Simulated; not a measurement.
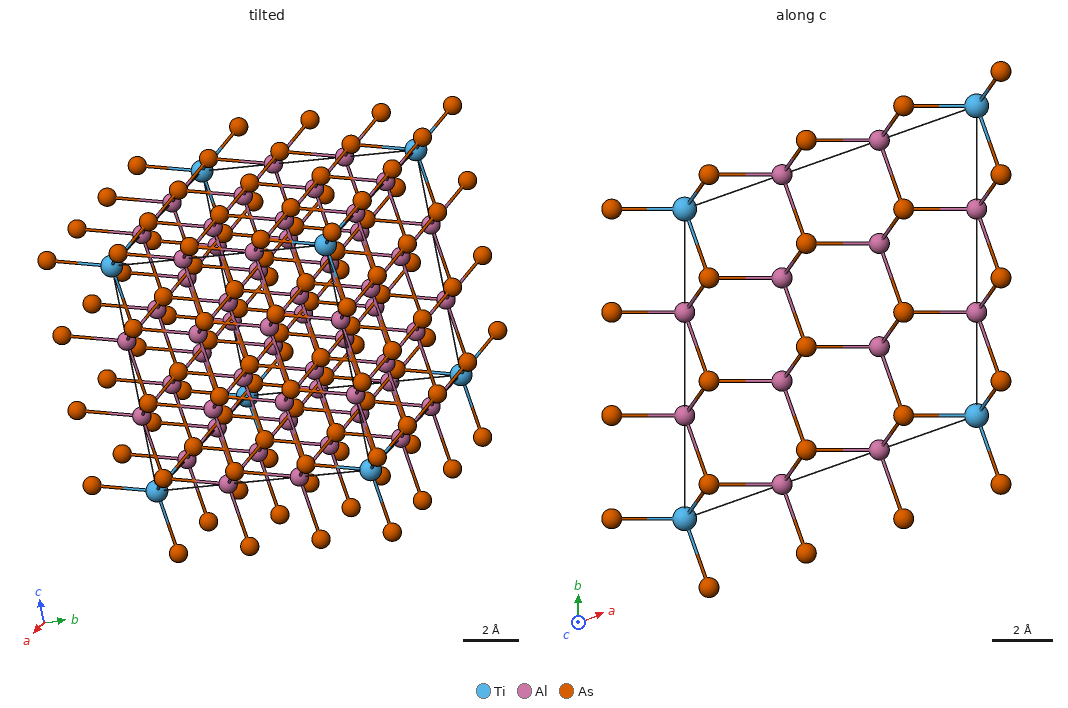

A ball-and-stick rendering, viewed slightly off an axis and along the c axis. The lines enclose the simulation cell; boundary atoms appear with their images. A few atoms beyond the faces are included.

Unit-cell dimensions: a = 12.008 Å, b = 12.008 Å, c = 12.008 Å, α = 60.00°, β = 60.00°, γ = 60.00°.

Pairs joined by sticks: Al–As up to 3.09 Å, As–Ti up to 3.09 Å (cut-off distances).

The composition is TiAl26As27.

> Give the crystal system and centring.

Face-centred cubic.

> What is the coordination of Ti?

Four As in a tetrahedral arrangement at about 2.5 Å.

> What surrounds each Al atom?

Four As in a tetrahedral arrangement at about 2.5 Å.

> What extended units do the bonds make?

The bonds build a three-dimensional framework.

The model was built from a structure as deposited in the Crystallography Open Database, repeated into a supercell with a point defect put in. Earlier steps of the study may have refined or changed the cell and positions. It went into a calculation with the program.

A run of the calculation behind this (54 atoms in its input) took 36 s of wall time on 4 threads of Arm Neoverse V2, with a peak memory of 5 GiB. The host was shared, so the time is rough. The program was a development build.
